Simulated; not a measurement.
## Energy of ZnO along a strain of the cell

System: ZnO (I4/mmm, 2 atoms in the cell).
Method: DFT LDA, scalar-relativistic, plane waves, PAW, no spin polarisation.

The 5 runs differ only in the geometry, by a strain of the cell at fixed fractional positions. Against run 3, the strain is εxx = η and εyy = η. The structure derives from a Materials Project entry.

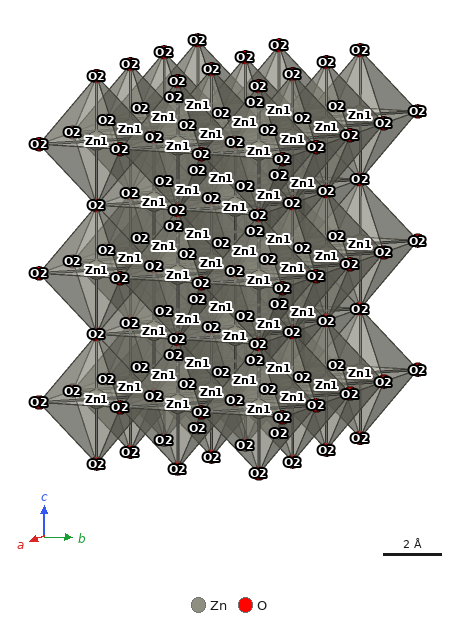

Figure 1. The structure of run 3 (polyhedral view of the cell 2 times as large as that of the calculation, set on its symmetry axes, repeated 3 × 2 × 2, seen slightly off an axis; polyhedra are completed across the faces of the cell; atoms are numbered from 1 in the order of the input).

**Input of run 3**
```yaml
crystal:
  lattice:
    - [0.0, 2.169442, 2.2779141]
    - [2.169442, 0.0, 2.2779141]
    - [2.169442, 2.169442, 0.0]
  atoms:
    - { symbol: Zn, position: [0.0, 0.0, 0.0] }
    - { symbol: O, position: [0.5, 0.5, 0.5] }
basis:
  ecutwfc: 420
kpoints:
  mp_grid: { grid: [12, 12, 12] }
hamiltonian:
  xc: lda
scf:
  occupations: { method: gaussian, width: 0.05 }
output:
  forces: true
  stress: true
  eigenvalues: true
```

Lattice vectors (Å) and fractional positions of run 3:
```
   0.000000    2.169442    2.277914
   2.169442    0.000000    2.277914
   2.169442    2.169442    0.000000
Zn  0.000000  0.000000  0.000000
O   0.500000  0.500000  0.500000
```

Run 2 differs from it as follows:
```diff
-    - [0.0, 2.169442, 2.2779141]
-    - [2.169442, 0.0, 2.2779141]
-    - [2.169442, 2.169442, 0.0]
+    - [0.0, 2.11520595, 2.2779141]
+    - [2.11520595, 0.0, 2.2779141]
+    - [2.11520595, 2.11520595, 0.0]
```

**Results, with one run withheld**

| run | strain parameter η (%) | free energy per atom, from the lowest run given (meV) | pressure (GPa) | gap on the mesh (eV) |
| --- | --- | --- | --- | --- |
| 1 | −5.0000 | 0.00 | −3.80 | 0.71 |
| 2 | −2.5000 | ? | ? | ? |
| 3 | 0.0000 | 78.06 | −20.37 | 0.37 |
| 4 | 2.5000 | 156.27 | −25.24 | 0.22 |
| 5 | 5.0000 | 250.51 | −28.57 | 0.08 |

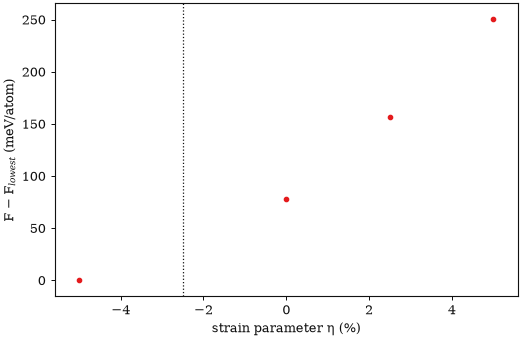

Figure 2. Free energy per atom of the runs given; the dotted line marks run 2.

What should run 2 give?

A quadratic polynomial in the coordinate, fitted to the 4 runs given, misses them by at most 2.20 meV per atom. With x = η − 0.6250, it reads F = 96.153 + 27.452 x + 1.8328 x² (meV per atom). At run 2 it gives 28.26 meV per atom, and the run itself gives 22.92. The fit has no minimum inside this range. The gap on the mesh goes, without turning, from 0.71 eV in run 1 to 0.08 eV in run 5; run 2 has 0.53 eV. These are gaps of this functional on this mesh, which can miss the band edges; they aren't the measured gap.

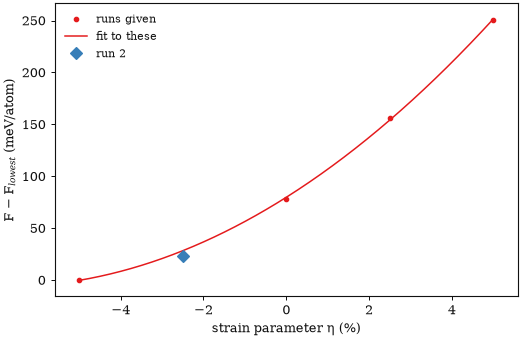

Figure 3. The fit and the withheld run.

**Output, shortened to warnings, some set-up lines, iterations and results (run 2)**
```
Basis set: ecut = 420 eV, 379 PW (Γ)
Symmetry: 16 space group operations
k-points: 163 of 1728
Initial density: superposition of atomic densities (neutral atoms: chi_scale 0, normalization atom), corrected by the library's trained network
[...]
SCF iter   1: F=—  HF=-3801.673908 eV  |F-HF|=—  |Δ(HF+E_count)|=         —  Δρ=1.87e-2  dr2=6.11e-2  ethr=1.77e-3  ⟨swp⟩=5.4  Hψ=11264  notcnv=0
SCF iter   2: F=—  HF=-3801.659939 eV  |F-HF|=—  |Δ(HF+E_count)|=   1.40e-2  Δρ=6.41e-3  dr2=9.40e-3  ethr=3.39e-4  ⟨swp⟩=2.0  Hψ=4055  notcnv=0
SCF iter   3: F=—  HF=-3801.657994 eV  |F-HF|=—  |Δ(HF+E_count)|=   1.94e-3  Δρ=3.57e-3  dr2=1.12e-3  ethr=5.22e-5  ⟨swp⟩=2.1  Hψ=3837  notcnv=0
SCF iter   4: F=—  HF=-3801.657357 eV  |F-HF|=—  |Δ(HF+E_count)|=   6.38e-4  Δρ=7.56e-4  dr2=4.30e-5  ethr=6.21e-6  ⟨swp⟩=2.0  Hψ=3848  notcnv=0
SCF iter   5: F=—  HF=-3801.657346 eV  |F-HF|=—  |Δ(HF+E_count)|=   1.04e-5  Δρ=9.17e-5  dr2=7.25e-7  ethr=2.39e-7  ⟨swp⟩=2.7  Hψ=3710  notcnv=0
SCF iter   6: F=-3801.657346 eV  HF=-3801.657346 eV  |F-HF|=3.34e-8  |Δ(HF+E_count)|=   4.12e-8  Δρ=1.50e-5  dr2=3.43e-8  ethr=5.56e-10  ⟨swp⟩=5.3  Hψ=10051  notcnv=0
SCF 1 converged in 6 iterations: F = -3801.657346 eV  dr2 = 3.43e-8
SCF converged after 6 iterations
Free energy (F): -3801.657346 eV
Harris-Foulkes:  -3801.657346 eV  (|F-HF|=3.34e-8)
Internal energy: -3801.657346 eV  (E = F + TS)
E sigma→0 (E₀):  -3801.657346 eV
Fermi energy:    9.419277 eV
--- Per-component energies (eV) ---
  E_band       = 62.538384
  E_kinetic    = 304.463489
  E_local      = -1749.004570  (includes V_loc(G=0)·N_el)
  E_nonlocal   = 673.454994
  E_hartree    = 711.879751
  E_xc         = -206.527898
  E_vxc        = -145.015974  (∫ρ·V_xc dr)
  E_paw        = -1909.320228  (= ΣΔE_a)
  E_vpaw       = -445.118263  (= ΣTr[D̂ρ^β])
  E_aug_tail   = 0.001995  (compensation charges beyond the density's cutoff)
  E_ewald      = -1628.258943
  E_core_change = 1.654063  (= ΣΔE_core)
  E_smearing   = -0.000000  (= −TS)
  E_closure    = 0.000000  (closes the sum)
  Σ components = -3801.657346   (vs F -3801.657346, Δ=0.00e0)
--- Forces (eV/Å), atoms counted from 1 ---
  atom   1  Zn     0.00000000     0.00000000    -0.00000000
  atom   2  O      0.00000000    -0.00000000    -0.00000000
  max |Σ_I F_I| component: 3.31e-29 eV/Å
--- Stress (GPa, compression-positive) ---
      -12.491618       0.000000      -0.000000
        0.000000     -12.491618      -0.000000
        0.000000      -0.000000     -15.330973
  P = ⅓ Tr σ = -13.4381 GPa (-134.381 kbar)
```

Timing: 5 timed runs behind this (LDA single point; inputs of 2 atoms) needed 1.4 to 2.4 s of wall time each (median 2.3 s), on one thread (processor not recorded). The program was a development build.
